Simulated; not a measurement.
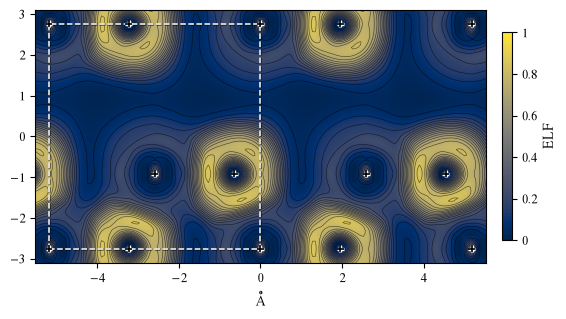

The ELF on a plane through atoms (crosses mark nuclei in the plane).

The calculation used DFT PBEsol, scalar-relativistic, plane waves, PAW.

Candidates:
A. GaN, a = 3.18 Å, b = 3.18 Å, c = 5.19 Å, α = 90.00°, β = 90.00°, γ = 120.00°. Space group P6₃mc.
B. AlGaN2, a = 3.05 Å, b = 3.05 Å, c = 4.56 Å, α = 90.00°, β = 90.00°, γ = 90.00°. Space group P-4m2; a structure from a database of computed crystals, not necessarily the ambient phase; changed on purpose from its base cell (strain -0.030 along x and y, +0.030 along z, atoms carried along); computed pressure about 7 GPa in this cell.

### Which candidate gave the map?

Candidate A: GaN on the (110) plane of the conventional cell, which holds Ga and N. Ga–N (1.95 Å): the ELF peaks at about 0.85 in the valence shell of N, 0.7 Å from its nucleus, and is about 0.50 at the midpoint.

Time and hardware: of two timed runs behind this (PBEsol single point; inputs of 4 atoms), the shorter needed 5.3 s of wall time and the longer 2.1 min, on one thread of Arm Neoverse N1 or Arm Neoverse V2. The hosts were shared, and the program was a development build.
